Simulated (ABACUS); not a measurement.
## Single-point calculation of Ru (part 2 of 2)

Continued. System: Ru (2 atoms in the cell). Method: Kohn-Sham DFT of a periodic cell, PBEsol, PseudoDojo NC SR 0.4.1 PBEsol standard, no spin polarisation (ABACUS 3.10.1); cutoff 1142.88 eV, 11×11×6 k-mesh, fermi-dirac of 0.05 eV. The structure derives from an entry of the Crystallography Open Database. It belongs to a series of runs on one base structure; here: atoms moved at random by about 0.05 A.

Geometry of the input (Å; fractional positions):
```
2.7058  0.0000  0.0000
-1.3529  2.3433  0.0000
0.0000  0.0000  4.2819
Ru 0.6724  0.3438  0.7452
Ru 0.3216  0.6804  0.2437
```

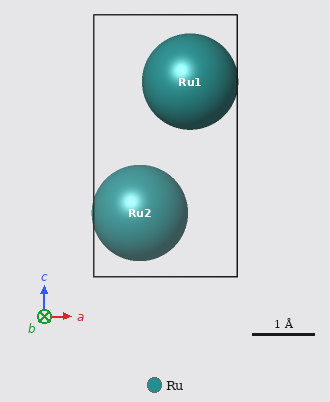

The input geometry (spheres-only view of the cell of the calculation, along the b axis; atoms are numbered from 1 in the order of the input). An atom can appear more than once, as a periodic image.

**Log, continued**
```
 PW ALGORITHM --------------- ION=   1  ELEC=   3--------------------------------

 Density error is 0.000699316689282
                          Error Threshold = 0.00017726782784
----------------------------------------------------------
     Energy           Rydberg                 eV
----------------------------------------------------------
 E_KohnSham     -404.0951165087      -5497.9961184915
 E_Harris       -404.3211264994      -5501.0711421712
 E_Fermi        1.7305873962         23.5458494751
----------------------------------------------------------

 PW ALGORITHM --------------- ION=   1  ELEC=   4--------------------------------

 Density error is 8.97732700069e-06
                          Error Threshold = 2.18536465401e-06
----------------------------------------------------------
     Energy           Rydberg                 eV
----------------------------------------------------------
 E_KohnSham     -404.0952692265      -5497.9981963240
 E_Harris       -404.0732271517      -5497.6982985109
 E_Fermi        1.7266661763         23.4924985410
----------------------------------------------------------

 PW ALGORITHM --------------- ION=   1  ELEC=   5--------------------------------

 Density error is 7.37401445148e-07
                          Error Threshold = 2.80541468772e-08
----------------------------------------------------------
     Energy           Rydberg                 eV
----------------------------------------------------------
 E_KohnSham     -404.0952705994      -5497.9982150034
 E_Harris       -404.0905235346      -5497.9336278736
 E_Fermi        1.7269516715         23.4963829029
----------------------------------------------------------

 PW ALGORITHM --------------- ION=   1  ELEC=   6--------------------------------

 Density error is 7.29457709116e-08
                          Error Threshold = 2.30437951609e-09
----------------------------------------------------------
     Energy           Rydberg                 eV
----------------------------------------------------------
 E_KohnSham     -404.0952706893      -5497.9982162265
 E_Harris       -404.0968870429      -5498.0202078465
 E_Fermi        1.7270596110         23.4978514955
----------------------------------------------------------

 PW ALGORITHM --------------- ION=   1  ELEC=   7--------------------------------

 Density error is 3.18684315441e-09
                          Error Threshold = 2.27955534099e-10
----------------------------------------------------------
     Energy           Rydberg                 eV
----------------------------------------------------------
 E_KohnSham     -404.0952706967      -5497.9982163270
 E_KS(sigma->0) -404.0946456387      -5497.9897119773
 E_Harris       -404.0955660415      -5498.0022346998
 E_band         -7.6858372973        -104.5711811445
 E_one_elec     -64.8048347063       -881.7150099537
 E_Hartree      56.5651209512        769.6079529950
 E_xc           -67.8811142056       -923.5699397850
 E_Ewald        -327.9731926200      -4462.3042108839
 E_entropy(-TS) -0.0012501159        -0.0170086994
 E_descf        0.0000000000         0.0000000000
 E_exx          0.0000000000         0.0000000000
 E_Fermi        1.7270368289         23.4975415283
----------------------------------------------------------

 charge density convergence is achieved
 final etot is -5497.9982163 eV
 EFERMI = 23.497541528 eV
The vacuum level is 21.862730841 eV

 STATE ENERGY(eV) AND OCCUPATIONS    NSPIN == 1
 1/364 kpoint (Cartesian) = 0.0000 0.0000 0.0000 (590 pws)
       1       -49.5163     0.00275482
       2       -49.3098     0.00275482
       3       -20.0341     0.00275482
       4       -19.1068     0.00275482
       5       -19.0702     0.00275482
       6       -18.9224     0.00275482
       7       -18.9128     0.00275482
       8       -18.8765     0.00275482
       9        15.4910     0.00275482
      10        17.3136     0.00275482
      11        20.9178     0.00275482
      12        20.9912     0.00275482
      13        21.0857     0.00275482
      14        21.6069     0.00275482
      15        21.7009     0.00275482
      16        22.0136     0.00275482
      17        22.3351     0.00275482
      18        24.5748    1.21164e-12
      19        24.7842    1.83817e-14
      20        24.9330    9.37659e-16

 2/364 kpoint (Cartesian) = 0.033598 0.019398 0.0000 (596 pws)
       1       -49.5042     0.00550964
       2       -49.3053     0.00550964
       3       -20.0048     0.00550964
       4       -19.1637     0.00550964
       5       -19.0935     0.00550964
       6       -18.9770     0.00550964
       7       -18.9283     0.00550964
       8       -18.8907     0.00550964
       9        15.7946     0.00550964
      10        17.5494     0.00550964
      11        20.4565     0.00550964
      12        21.2288     0.00550964
      13        21.3863     0.00550964
      14        21.6677     0.00550964
      15        21.7314     0.00550964
      16        21.8422     0.00550964
      17        22.1217     0.00550964
      18        23.1228     0.00550658
      19        24.7487    7.47889e-14
      20        26.9607    4.57766e-33

 3/364 kpoint (Cartesian) = 0.067196 0.038795 0.0000 (596 pws)
       1       -49.4705     0.00550964
       2       -49.2941     0.00550964
       3       -19.9215     0.00550964
       4       -19.3209     0.00550964
       5       -19.1498     0.00550964
       6       -19.1410     0.00550964
       7       -18.9505     0.00550964
       8       -18.9337     0.00550964
       9        16.6094     0.00550964
      10        18.0690     0.00550964
      11        19.9243     0.00550964
      12        20.7030     0.00550964
      13        21.1875     0.00550964
      14        21.6488     0.00550964
      15        21.9404     0.00550964
      16        22.2278     0.00550964
      17        22.2448     0.00550964
      18        22.4972     0.00550964
      19        25.0106    3.96718e-16
      20        29.2597    4.91685e-53

 4/364 kpoint (Cartesian) = 0.10079 0.058193 0.0000 (596 pws)
       1       -49.4235     0.00550964
       2       -49.2820     0.00550964
       3       -19.7968     0.00550964
       4       -19.5274     0.00550964
       5       -19.3517     0.00550964
       6       -19.2155     0.00550964
       7       -19.0053     0.00550964
       8       -18.9825     0.00550964
       9        17.5446     0.00550964
      10        18.1992     0.00550964
      11        19.5133     0.00550964
      12        19.9995     0.00550964
      13        21.1501     0.00550964
      14        21.1705     0.00550964
      15        21.7938     0.00550964
      16        22.9889     0.00550943
      17        23.2608     0.00546170
      18        23.4642     0.00364136
      19        25.2382    4.18536e-18
      20        31.6068    2.01984e-73

 5/364 kpoint (Cartesian) = 0.13439 0.077591 0.0000 (588 pws)
       1       -49.3748     0.00550964
       2       -49.2761     0.00550964
       3       -19.7171     0.00550964
       4       -19.6523     0.00550964
       5       -19.5372     0.00550964
       6       -19.2744     0.00550964
       7       -19.1009     0.00550964
       8       -19.0139     0.00550964
       9        17.6699     0.00550964
      10        18.1962     0.00550964
      11        18.6341     0.00550964
      12        20.7644     0.00550964
      13        20.7992     0.00550964
      14        21.4820     0.00550964
      15        21.5745     0.00550964
      16        24.1129    2.48792e-08
      17        24.5321    5.69171e-12
      18        24.8733    6.18651e-15
      19        25.3812    2.39924e-19
      20        32.9313    6.31923e-85

 6/364 kpoint (Cartesian) = 0.16799 0.096989 0.0000 (583 pws)
       1       -49.3391     0.00550964
       2       -49.2793     0.00550964
       3       -19.8294     0.00550964
       4       -19.6455     0.00550964
       5       -19.5284     0.00550964
       6       -19.3085     0.00550964
       7       -19.1949     0.00550964
       8       -19.0331     0.00550964
       9        17.4301     0.00550964
      10        18.1762     0.00550964
      11        18.2170     0.00550964
      12        20.5991     0.00550964
      13        21.3164     0.00550964
      14        21.5005     0.00550964
      15        21.9535     0.00550964
      16        24.8624    7.69977e-15
      17        25.3342    6.13573e-19
      18        25.4459    6.56964e-20
      19        27.0150    1.54370e-33
      20        30.3561    1.47512e-62

[... levels at 358 further k points ...]

------------------------------------------------------------------------------------------
 TOTAL-FORCE (eV/Angstrom)
------------------------------------------------------------------------------------------
                       Ru1        -0.3364185195         0.0503714704        -0.0704875891
                       Ru2         0.3364185195        -0.0503714704         0.0704875891
------------------------------------------------------------------------------------------

----------------------------------------------------------------
 TOTAL-STRESS (KBAR)
----------------------------------------------------------------
       -57.2611884435         9.6249806029         0.4676277715
         9.6249806028       -53.6639658531        -0.0717631701
         0.4676277715        -0.0717631701       -56.4685207580
----------------------------------------------------------------
 TOTAL-PRESSURE: -55.797892 KBAR

 --------------------------------------------
 !FINAL_ETOT_IS -5497.9982163270224191 eV
 --------------------------------------------
```

**Standard output**
```
ABACUS v3.10.1

               Atomic-orbital Based Ab-initio Computation at UStc

%%%%%%%%%%%%%%%%%%%%%%%%%%%%%%%%%%%%%%%%%%%%%%%%%%%%%%%%%%%%%%%%%%%%%%%%%%%%%%%%%%%%%%%%%%%%%%%%%%%%%%%%%
 Warning: the number of valence electrons in pseudopotential > 8 for Ru: [Kr] 4d7 5s1
 Pseudopotentials with additional electrons can yield (more) accurate outcomes, but may be less efficient.
 If you're confident that your chosen pseudopotential is appropriate, you can safely ignore this warning.
%%%%%%%%%%%%%%%%%%%%%%%%%%%%%%%%%%%%%%%%%%%%%%%%%%%%%%%%%%%%%%%%%%%%%%%%%%%%%%%%%%%%%%%%%%%%%%%%%%%%%%%%%

 UNIFORM GRID DIM        : 30 * 30 * 48
 UNIFORM GRID DIM(BIG)   : 30 * 30 * 48
 ---------------------------------------------------------
 Self-consistent calculations for electrons
 ---------------------------------------------------------
 SPIN    KPOINTS         PROCESSORS  THREADS
 1       364             4           4
 ---------------------------------------------------------
 Use plane wave basis
 ---------------------------------------------------------
 ELEMENT NATOM       XC
 Ru      2
 ---------------------------------------------------------
 Initial plane wave basis and FFT box
 ---------------------------------------------------------
 -------------------------------------------
 SELF-CONSISTENT :
 -------------------------------------------
 START CHARGE      : atomic
 ITER       ETOT/eV          EDIFF/eV         DRHO
 DA1     -5.49666969e+03   0.00000000e+00   3.1312e-01
 DA2     -5.49781467e+03  -1.14497840e+00   5.6726e-02
 DA3     -5.49799612e+03  -1.81452123e-01   6.9932e-04
 DA4     -5.49799820e+03  -2.07783244e-03   8.9773e-06
 DA5     -5.49799822e+03  -1.86794111e-05   7.3740e-07
 DA6     -5.49799822e+03  -1.22308920e-06   7.2946e-08
 DA7     -5.49799822e+03  -1.00562926e-07   3.1868e-09
----------------------------------------------------------------
 TOTAL-STRESS (KBAR)
----------------------------------------------------------------
       -57.2611884435         9.6249806029         0.4676277715
         9.6249806028       -53.6639658531        -0.0717631701
         0.4676277715        -0.0717631701       -56.4685207580
----------------------------------------------------------------
 TOTAL-PRESSURE: -55.797892 KBAR
```

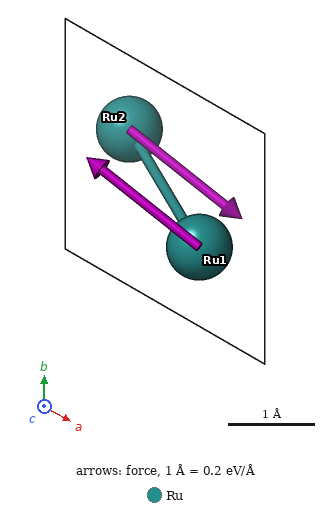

Forces on the atoms as pink arrows (ball-and-stick view of the cell of the calculation, along the c axis; atoms are numbered from 1 in the order of the input). The largest act on Ru1, Ru2 (0.35 eV/Å). The geometry is not a stationary point of this energy.

**Summary**

- outcome: converged
- space group (tolerance 0.01 Å): P-1 (2)
- electrons treated: 32
- free energy: −5497.9982 eV
- Fermi energy: 23.498 eV
- gap on the k-point mesh: none (metallic)
- pressure: −5.58 GPa
- largest force (length of the vector): 0.347 eV/Å
- hardware: 4 threads of AMD EPYC (Zen 5), 64 GiB of memory available, shared host

**Remarks**

The cell is under a tension of 5.6 GPa at this level, so it is not at its equilibrium volume.
